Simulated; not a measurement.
In16O23: several calculations on one system

### Relaxation

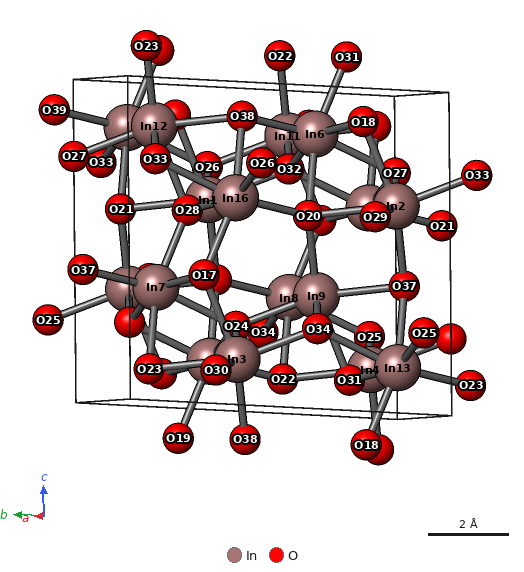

A defect cell of composition In16O23, before the relaxation. A ball-and-stick model of the cell of the calculation, seen from a free direction.

Case: O vacancy (site e), charge +0, atoms relaxed at the host's cell.

The calculation used DFT PBE, scalar-relativistic, plane waves, PAW.

(plane-wave cutoff 420 eV; k-point mesh 2 × 2 × 2; occupations gaussian; smearing width 0.01 eV; mesh shifted by (0.5, 0.5, 0.5); no spin polarisation; atoms relaxed in a fixed cell; force threshold 0.025 eV/Å; at most 45 steps)

```
CELL_PARAMETERS angstrom
-5.57524 -3.21886 4.91903
5.57524 -3.21886 4.91903
0.00000 6.43773 4.91903
ATOMIC_POSITIONS crystal
In 0.64280 0.64280 0.64280
In 0.14280 0.14280 0.64280
In 0.14280 0.64280 0.14280
In 0.64280 0.14280 0.14280
In 0.85720 0.85720 0.85720
In 0.35720 0.35720 0.85720
In 0.35720 0.85720 0.35720
In 0.85720 0.35720 0.35720
In 0.35720 0.35720 0.35720
In 0.85720 0.85720 0.35720
In 0.85720 0.35720 0.85720
In 0.35720 0.85720 0.85720
In 0.14280 0.14280 0.14280
In 0.64280 0.64280 0.14280
In 0.64280 0.14280 0.64280
In 0.14280 0.64280 0.64280
O 0.10172 0.75000 0.39828
O 0.10172 0.25000 0.89828
O 0.60172 0.75000 0.89828
O 0.25000 0.39828 0.60172
O 0.75000 0.89828 0.60172
O 0.75000 0.39828 0.10172
O 0.25000 0.89828 0.10172
O 0.39828 0.60172 0.25000
O 0.89828 0.10172 0.25000
O 0.89828 0.60172 0.75000
O 0.39828 0.10172 0.75000
O 0.39828 0.75000 0.60172
O 0.89828 0.25000 0.60172
O 0.89828 0.75000 0.10172
O 0.39828 0.25000 0.10172
O 0.60172 0.39828 0.75000
O 0.10172 0.89828 0.75000
O 0.10172 0.39828 0.25000
O 0.60172 0.89828 0.25000
O 0.75000 0.60172 0.39828
O 0.25000 0.10172 0.39828
O 0.25000 0.60172 0.89828
O 0.75000 0.10172 0.89828
```

What does the optimiser find from here?

Answer. The largest moves, 0.15 Å, are those of In9 and In15. In15 goes along [−1 1 −2]. Largest moves by element: In 0.15 Å, O 0.07 Å. The cell stays as it was. Some distances before and after: In15–O39 2.288 → 2.363 Å, In11–O22 2.156 → 2.209 Å, In4–O39 2.156 → 2.109 Å, In15–O21 2.156 → 2.191 Å. Among the angles between lasting bonds that change: O22–In8–O29 159.8° → 153.1°, In4–O22–In8 87.5° → 93.7°, O21–In15–O32 159.8° → 153.8°. Over 5 accepted moves (6 points after the start) the energy falls by 0.141 eV per cell of the calculation. Largest force component: 0.46 eV/Å at the start, 0.0033 eV/Å at the end. 1 step only repeated the SCF at the same geometry. The run took 45 s on 4 threads of Intel(R) Xeon(R) 6975P-C (Granite Rapids), with other jobs on the host, peak memory 1.9 GiB.

After the run, drawn alike:

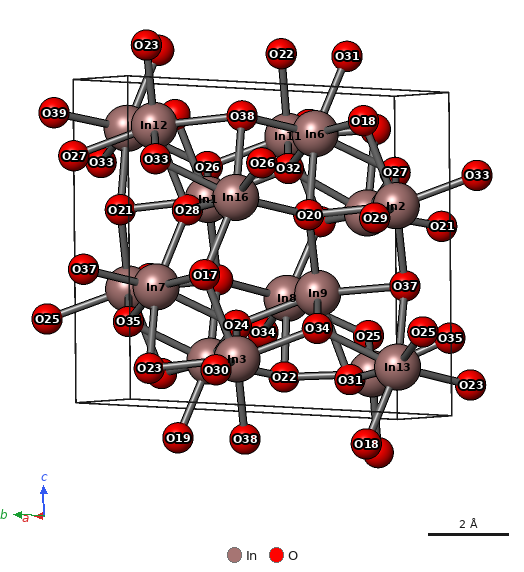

Limits of the set-up: the periodic images lie only 8.1 Å apart, so the values are limited by the cell's size.

### Relaxation

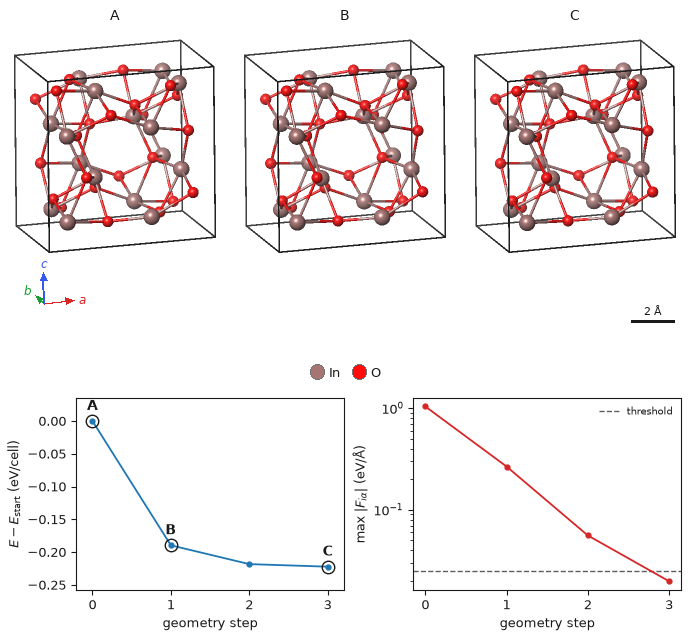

Frames of a relaxation of a defect cell of composition In16O23 (cell charge +2), marked on the history of the run. The picture is a ball-and-stick view of the cell of the calculation, seen slightly off an axis.

Case: O vacancy (site e), charge +2, atoms relaxed at the host's cell.

Computed with DFT PBE, scalar-relativistic, plane waves, PAW. Settings: plane-wave cutoff 420 eV; k-point mesh 2 × 2 × 2; occupations gaussian; smearing width 0.01 eV; mesh shifted by (0.5, 0.5, 0.5); no spin polarisation; atoms relaxed in a fixed cell; force threshold 0.025 eV/Å; at most 45 steps.

**What happens along the run?**

Over 3 geometry steps the energy falls by 0.222 eV per cell of the calculation. The largest force component goes from 1 to 0.02 eV/Å. The largest moves, 0.14 Å, are those of In atoms. By element the largest moves are In 0.14 Å, O 0.10 Å. The cell stays as it was. Near-neighbour distances that change, for instance: In–O 2.206 → 2.145 Å, In–O 2.346 → 2.402 Å, In–O 2.308 → 2.347 Å, In–O 2.253 → 2.220 Å. Among the angles between lasting bonds that change: In–O–In 103.1° → 108.9°, O–In–O 94.3° → 99.6°, O–In–O 163.9° → 168.5°. Cost: 33 s on 4 threads of Intel(R) Xeon(R) 6975P-C (Granite Rapids) (shared host), peak memory 1.9 GiB. From step 0 to 1: In atoms move most (0.16 Å), energy −0.190 eV per cell of the calculation. From step 1 to 3: In atoms move most (0.03 Å), energy −32.6 meV per cell of the calculation.

| step | E − E(0), meV/atom | largest force component, eV/Å |
| --- | --- | --- |
| 0 | 0.00 | 1.0367 |
| 1 | -4.86 | 0.2662 |
| 2 | -5.60 | 0.0559 |
| 3 | -5.70 | 0.0198 |

Limits of the set-up: the periodic images lie only 8.1 Å apart, so the values are limited by the cell's size; the cell is charged, on a uniform background, and energies carry no finite-size correction.

### Defect

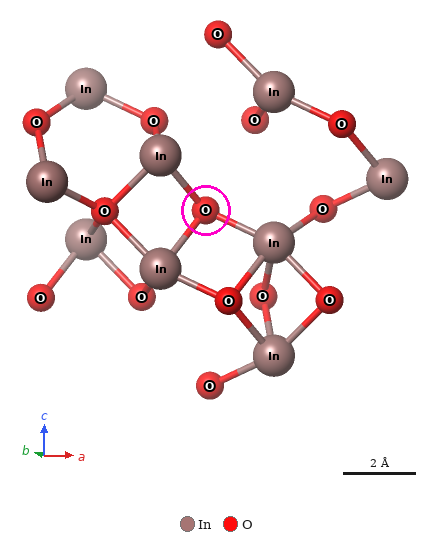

Perfect In2O3. The picture is a ball-and-stick view of the atoms within 5.4 Å of one point, in a slice 3.4 Å thick across the line of sight, seen from a free direction.

Level of theory: DFT PBE, scalar-relativistic, plane waves, PAW. Settings: plane-wave cutoff 420 eV; k-point mesh 2 × 2 × 2; occupations gaussian; smearing width 0.01 eV; mesh shifted by (0.5, 0.5, 0.5); no spin polarisation. The cell is small and the k-mesh coarse, so the numbers are rough. A uniform background neutralises the charged cell. The axes drawn are those of the host's conventional cell.

An oxygen atom is taken out (a vacancy) at the ringed place, in charge state +2. The supercell has 40 sites, and the atoms are relaxed at the host's cell.

**Predict the relaxed surroundings of the defect.**

Around the empty O site the host had 4 In at 2.16 to 2.29 Å; after relaxation the nearest atoms are 4 In at 2.38 to 2.43 Å, 2 O at 2.74 Å. Of the host's atoms, an indium atom moves furthest from its site, by 0.23 Å.

The relaxed defect, seen from the same direction:

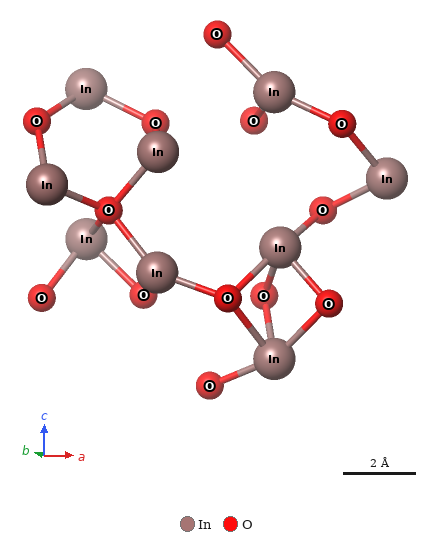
